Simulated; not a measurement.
## Single-point calculation, with input and output: RuAs (part 1 of 2)

RuAs (Pnma, 16 atoms in the cell), computed with DFT PBE, scalar-relativistic, plane waves, PAW, spin-polarised.

The structure derives from a Materials Project entry.

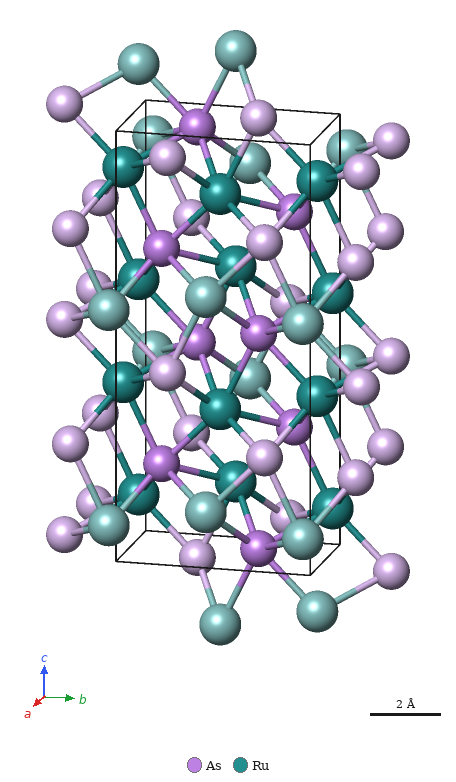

Figure 1. The structure as given in the input (ball-and-stick view of the cell of the calculation, seen slightly off an axis; neighbours outside the cell are drawn fainter). Near neighbours in the crystal (not all of them lie inside the picture): As has 6 Ru at 2.47 to 2.61 Å; Ru has 6 As at 2.47 to 2.61 Å.

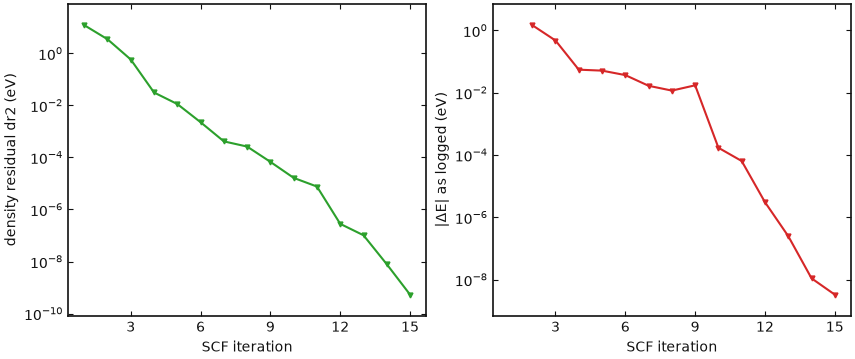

Figure 2. Convergence of the self-consistent field: density residual dr2 and size of the energy change against the SCF iteration. The residual falls at every step.

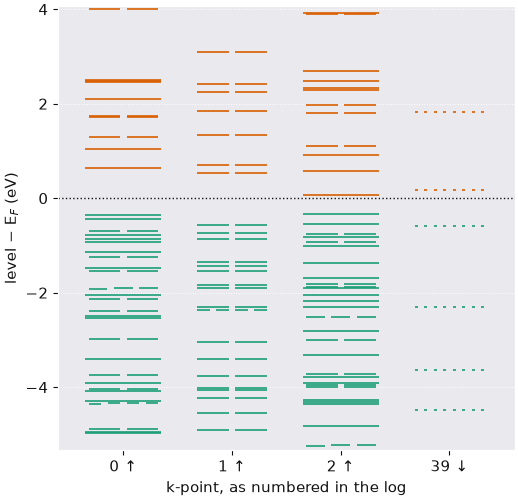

Figure 3. Kohn–Sham levels near the Fermi level (dotted) at the few k-points that the log prints; levels within 0.02 eV of each other stand side by side. The system is metallic on the full mesh.

The input that produced these results follows, with the program's output.

The input
```yaml
crystal:
  lattice:
    - [0.0, -3.3507769403, 0.0]
    - [5.7551668803, 0.0, 0.0]
    - [0.0, 0.0, 12.8281434897]
  atoms:
    - { symbol: As, position: [-0.25, 0.6964710621, 0.0345026954] }
    - { symbol: As, position: [-0.75, 0.3035289379, 0.4654973046] }
    - { symbol: As, position: [-0.25, 0.1964710621, 0.2154973046] }
    - { symbol: As, position: [-0.75, 0.8035289379, 0.2845026954] }
    - { symbol: Ru, position: [-0.25, 0.4988370854, 0.3517534704], spin: 1.0 }
    - { symbol: Ru, position: [-0.75, 0.5011629146, 0.1482465296], spin: 1.0 }
    - { symbol: Ru, position: [-0.25, 0.9988370854, 0.3982465296], spin: 1.0 }
    - { symbol: Ru, position: [-0.75, 0.0011629146, 0.1017534704], spin: 1.0 }
    - { symbol: As, position: [-0.25, 0.6964710621, 0.5345026954] }
    - { symbol: As, position: [-0.75, 0.3035289379, 0.9654973046] }
    - { symbol: As, position: [-0.25, 0.1964710621, 0.7154973046] }
    - { symbol: As, position: [-0.75, 0.8035289379, 0.7845026954] }
    - { symbol: Ru, position: [-0.25, 0.4988370854, 0.8517534704], spin: 1.0 }
    - { symbol: Ru, position: [-0.75, 0.5011629146, 0.6482465296], spin: 1.0 }
    - { symbol: Ru, position: [-0.25, 0.9988370854, 0.8982465296], spin: 1.0 }
    - { symbol: Ru, position: [-0.75, 0.0011629146, 0.6017534704], spin: 1.0 }
basis:
  ecutwfc: 420
  ecutrho_ratio: 4
kpoints:
  mp_grid: { grid: [8, 6, 2] }
hamiltonian:
  xc: pbe
scf:
  occupations: { method: gaussian, width: 0.05 }
  lower_state_search: "off"
output:
  forces: true
  stress: true
  eigenvalues: true
  populations: true
magnetization:
  spin_polarized: true
```

Command:
```bash
dft run input.yaml --threads 4 --pin off --max-ram 10240MiB --backend cpu --events-out ev --progress --plain --runs-dir out
```

The program's output
```
Engine: dft, aarch64-unknown-linux-gnu
Pseudopotentials: kind: paw
Pseudopotential: As, paw, valence charge 15, recommended cutoff 420 eV (normal), As.paw
Pseudopotential: Ru, paw, valence charge 16, recommended cutoff 420 eV (normal), Ru.paw
Functional definition: PBE
  parameter kappa = 0.804
  parameter beta = 0.06672455060314922
  exchange = pbe_x(kappa = kappa, mu = beta*pi^2/3)
  correlation = pbe_c(beta = beta)
Crystal: 16 atoms, lattice volume = 247.382 Å³
Basis set: ecut = 420 eV, 4847 PW (Γ), exchange–correlation on 48×80×180 points (8 copies of the dense FFT grid, shifted against one another)
Bands: 154, of which v1, the nominal top of the filled ones, is band 124 counted from 1 (123 counted from 0)
Symmetry: 16 space group operations
Space group: Pnma (ITA 62), of the structure as read, at distance tolerance 6.3e-5 Å
Magnetic group: BNS 62.441 (UNI 539), of the structure as read, at distance tolerance 6.3e-5 Å
k-points: 40 of 96
Non-local potential: As, projectors of the file, l = 0: 2, l = 1: 2, l = 2: 3, l = 3: 1
Non-local potential: Ru, projectors of the file, l = 0: 3, l = 1: 2, l = 2: 2, l = 3: 1
PAW form: soft (Blöchl's): semilocal exchange-correlation on the pseudo side does not see the compensation charge
PAW one-centre angular grid: As, 590 points (default); XC on 64 Gauss nodes
PAW one-centre angular grid: Ru, 590 points (default); XC on 64 Gauss nodes
Initial density: superposition of atomic densities (chi_scale 0.1, normalization cell)
Starting moments: Σ|m| = 8 μB on 8 of 16 sites
Initial wavefunctions: pseudopotential atomic-orbital guess
Functional: x = pbe(κ = 0.804, μ = 0.2195149727645171), c = pbe(β = 0.06672455060314922)
SCF iter   1: F=—  HF=-85884.200898 eV  |F-HF|=—  |Δ(HF+E_count)|=         —  Δρ=6.02e-2 (↑6.02e-2 ↓2.67e-2)  dr2=1.22e1  dr2_m=1.95e0  M=2.810 μB ∫|m|=3.569 μB  β_m=0.30  ethr=3.10e-3  ⟨swp⟩=5.3  Hψ=39657  notcnv=0  defer=157
preconditioner: auto → Kerker (q_TF=auto, 2.729 Å⁻¹)  [metal: Δε(μ)=0.010 eV  Ē_g=8.495 eV  σ=0.050 eV  W_gap=0.11  n_scr=92 (ndim 8)  ℏωp=24.1 eV  f_vac=0.000  D(μ)=10.77/eV (n_scr^D=92)]
spin=Collinear: Kerker preconditioning applied to the charge; magnetization (m = ρ↑ − ρ↓) channel mixes plain (no charge-response kernel on spin).
SCF iter   2: F=—  HF=-85882.718143 eV  |F-HF|=—  |Δ(HF+E_count)|=    1.48e0  Δρ=3.89e-2 (↑3.89e-2 ↓2.16e-2)  dr2=3.50e0  dr2_m=1.15e0  M=2.407 μB ∫|m|=3.121 μB  β_m=0.30  ethr=3.10e-3  ⟨swp⟩=2.0  Hψ=14877  notcnv=0  defer=1810
SCF iter   3: F=—  HF=-85882.243160 eV  |F-HF|=—  |Δ(HF+E_count)|=   4.75e-1  Δρ=2.10e-2 (↑1.84e-2 ↓2.10e-2)  dr2=5.82e-1  dr2_m=6.90e-1  M=2.076 μB ∫|m|=2.753 μB  β_m=0.30  ethr=1.41e-3  ⟨swp⟩=2.0  Hψ=14464  notcnv=0  defer=1815
SCF iter   4: F=—  HF=-85882.298157 eV  |F-HF|=—  |Δ(HF+E_count)|=   5.50e-2  Δρ=1.42e-2 (↑1.42e-2 ↓1.24e-2)  dr2=3.14e-2  dr2_m=3.95e-1  M=1.953 μB ∫|m|=2.535 μB  β_m=0.30  ethr=2.35e-4  ⟨swp⟩=2.6  Hψ=20205  notcnv=0  defer=1843
SCF iter   5: F=—  HF=-85882.349352 eV  |F-HF|=—  |Δ(HF+E_count)|=   5.12e-2  Δρ=1.02e-2 (↑1.02e-2 ↓1.02e-2)  dr2=1.13e-2  dr2_m=2.31e-1  M=1.838 μB ∫|m|=2.344 μB  β_m=0.30  ethr=1.27e-5  ⟨swp⟩=2.1  Hψ=18675  notcnv=0  defer=1843
SCF iter   6: F=—  HF=-85882.386148 eV  |F-HF|=—  |Δ(HF+E_count)|=   3.68e-2  Δρ=8.05e-3 (↑8.05e-3 ↓7.35e-3)  dr2=2.26e-3  dr2_m=1.34e-1  M=1.773 μB ∫|m|=2.205 μB  β_m=0.30  ethr=4.56e-6  ⟨swp⟩=2.0  Hψ=18177  notcnv=0  defer=1843
SCF iter   7: F=—  HF=-85882.402852 eV  |F-HF|=—  |Δ(HF+E_count)|=   1.67e-2  Δρ=5.93e-3 (↑5.79e-3 ↓5.93e-3)  dr2=4.15e-4  dr2_m=7.76e-2  M=1.726 μB ∫|m|=2.094 μB  β_m=0.30  ethr=9.11e-7  ⟨swp⟩=2.0  Hψ=18964  notcnv=0  defer=1843
Mixer restart at iter 7: flushing history
spin-set hold released at iteration 7 (site moments contracting): the magnetisation degrees of freedom join the quasi-Newton model from the next iteration; the mixer history was flushed
SCF iter   8: F=—  HF=-85882.414585 eV  |F-HF|=—  |Δ(HF+E_count)|=   1.17e-2  Δρ=4.50e-3 (↑4.43e-3 ↓4.50e-3)  dr2=2.62e-4  dr2_m=4.52e-2  M=1.693 μB ∫|m|=2.008 μB  β_m=0.65  ethr=1.67e-7  ⟨swp⟩=2.0  Hψ=19306  notcnv=0  defer=1843
SCF iter   9: F=—  HF=-85882.431933 eV  |F-HF|=—  |Δ(HF+E_count)|=   1.73e-2  Δρ=3.45e-4 (↑2.68e-4 ↓3.45e-4)  dr2=6.76e-5  dr2_m=2.08e-4  M=1.577 μB ∫|m|=1.710 μB  β_m=0.70  ethr=1.06e-7  ⟨swp⟩=3.0  Hψ=23623  notcnv=0  defer=1843
SCF iter  10: F=—  HF=-85882.432104 eV  |F-HF|=—  |Δ(HF+E_count)|=   1.71e-4  Δρ=1.62e-4 (↑1.62e-4 ↓1.44e-4)  dr2=1.64e-5  dr2_m=5.00e-5  M=1.569 μB ∫|m|=1.687 μB  β_m=0.83  ethr=2.73e-8  ⟨swp⟩=2.0  Hψ=20849  notcnv=0  defer=1843
SCF iter  11: F=—  HF=-85882.432169 eV  |F-HF|=—  |Δ(HF+E_count)|=   6.42e-5  Δρ=5.77e-5 (↑3.59e-5 ↓5.77e-5)  dr2=7.61e-6  dr2_m=4.32e-6  M=1.562 μB ∫|m|=1.670 μB  β_m=0.86  ethr=6.63e-9  ⟨swp⟩=2.0  Hψ=20511  notcnv=0  defer=1843
SCF iter  12: F=—  HF=-85882.432172 eV  |F-HF|=—  |Δ(HF+E_count)|=   3.06e-6  Δρ=1.08e-5 (↑9.50e-6 ↓1.08e-5)  dr2=2.80e-7  dr2_m=1.83e-7  M=1.559 μB ∫|m|=1.665 μB  β_m=0.93  ethr=3.07e-9  ⟨swp⟩=2.0  Hψ=19205  notcnv=0  defer=1843
SCF iter  13: F=—  HF=-85882.432172 eV  |F-HF|=—  |Δ(HF+E_count)|=   2.49e-7  Δρ=3.80e-6 (↑3.80e-6 ↓2.61e-6)  dr2=1.02e-7  dr2_m=9.41e-9  M=1.559 μB ∫|m|=1.664 μB  β_m=0.86  ethr=4.03e-11  ⟨swp⟩=9.3  Hψ=58456  notcnv=0
iter 14 did not close the SCF: its close was put off for a magnetic moment that had not settled (scf_convergence_deferred on its scf_iter line)
SCF iter  14: F=-85882.432172 eV  HF=-85882.432172 eV  |F-HF|=1.51e-9  |Δ(HF+E_count)|=   1.10e-8  Δρ=1.09e-6 (↑1.04e-6 ↓1.09e-6)  dr2=7.86e-9  dr2_m=1.38e-9  M=1.559 μB ∫|m|=1.664 μB  β_m=0.93  ethr=4.03e-11  ⟨swp⟩=3.0  Hψ=32496  notcnv=0
SCF iter  15: F=-85882.432172 eV  HF=-85882.432172 eV  |F-HF|=1.46e-10  |Δ(HF+E_count)|=   3.29e-9  Δρ=2.88e-7 (↑2.76e-7 ↓2.88e-7)  dr2=5.33e-10  dr2_m=9.75e-11  M=1.559 μB ∫|m|=1.664 μB  ethr=3.17e-12  ⟨swp⟩=1.2  Hψ=27487  notcnv=0
SCF 1 converged in 15 iterations: F = -85882.432172 eV  dr2 = 5.33e-10
  greatest PAW one-centre occupation: 0.999 electrons in one spin orbital (limit 2), on the As atom at site 9 (counted from 0), in its partial waves of l = 2
SCF converged after 15 iterations
Magnetization: 1.5586 μB (124.7793 up, 123.2207 down)
Absolute magnetization: 1.6661 μB (∫|ρ↑−ρ↓|, with the PAW one-centre terms)
Spin contamination: 0.0113 ħ² per cell (⟨S²⟩ above its minimum at these occupations)
Per-site moments (μB) at R_I (Å): [(-0.0015959317878359435, 1.0174112464963891), (-0.0015959317878362928, 1.0174112464963896), (-0.0015959317878359721, 1.0174112464963894), (-0.0015959317878360905, 1.0174112464963894), (0.1761061467154355, 1.0174112464963894), (0.1761061467154356, 1.0174112464963894), (0.17610614671543584, 1.0174112464963891), (0.17610614671543584, 1.0174112464963891), (-0.0015959317878359218, 1.0174112464963891), (-0.001595931787836266, 1.0174112464963891), (-0.001595931787835908, 1.0174112464963891), (-0.0015959317878361755, 1.0174112464963894), (0.17610614671543545, 1.0174112464963891), (0.1761061467154356, 1.0174112464963894), (0.1761061467154358, 1.0174112464963891), (0.17610614671543584, 1.0174112464963896)]
Free energy (F): -85882.432172 eV
Harris-Foulkes:  -85882.432172 eV  (|F-HF|=1.46e-10)
Internal energy: -85882.426623 eV  (E = F + TS)
E sigma→0 (E₀):  -85882.429397 eV
Entropy (-TS):   -0.005549 eV (-0.347 meV/atom)
Fermi energy:    18.072830 eV
--- Per-component energies (eV) ---
  E_band       = -2081.496308
  E_kinetic    = 4968.664188
  E_local      = -22418.264139  (includes V_loc(G=0)·N_el)
  E_nonlocal   = -2586.945254
  E_hartree    = 10232.625666
  E_xc         = -2162.567160
  E_vxc        = -2555.232236  (∫ρ·V_xc dr)
  E_paw        = -42392.404559  (= ΣΔE_a)
  E_vpaw       = 45.032767  (= ΣTr[D̂ρ^β])
  E_aug_tail   = -0.001383  (compensation charges beyond the density's cutoff)
  E_ewald      = -31523.533981
  E_smearing   = -0.005549  (= −TS)
  E_closure    = 0.000000  (closes the sum)
  Σ components = -85882.432172   (vs F -85882.432172, Δ=0.00e0)
--- Forces (eV/Å), atoms counted from 1 ---
  atom   1  As    -0.00545115     0.00000000     0.00413398
  atom   2  As     0.00545115     0.00000000    -0.00413398
  atom   3  As    -0.00545115    -0.00000000    -0.00413398
  atom   4  As     0.00545115    -0.00000000     0.00413398
  atom   5  Ru     0.00286275     0.00000000     0.00444611
  atom   6  Ru    -0.00286275    -0.00000000    -0.00444611
  atom   7  Ru     0.00286275    -0.00000000    -0.00444611
  atom   8  Ru    -0.00286275     0.00000000     0.00444611
  atom   9  As    -0.00545115    -0.00000000     0.00413398
  atom  10  As     0.00545115    -0.00000000    -0.00413398
  atom  11  As    -0.00545115     0.00000000    -0.00413398
  atom  12  As     0.00545115    -0.00000000     0.00413398
  atom  13  Ru     0.00286275     0.00000000     0.00444611
  atom  14  Ru    -0.00286275     0.00000000    -0.00444611
  atom  15  Ru     0.00286275    -0.00000000    -0.00444611
  atom  16  Ru    -0.00286275     0.00000000     0.00444611
  max |Σ_I F_I| component: 3.90e-18 eV/Å
--- Stress (GPa, compression-positive) ---
        0.022100       0.000000       0.000000
        0.000000      -0.029542       0.000000
        0.000000       0.000000      -0.008213
  P = ⅓ Tr σ = -0.0052 GPa (-0.052 kbar)
--- Band table (eV; the first three rows and the last of 80) ---
```

The PBE single point behind this (16 atoms in its input) needed 99 s of wall time on 4 threads of Arm Neoverse V1, with a peak memory of 2.4 GiB. The host was shared with other jobs. The program was a development build.
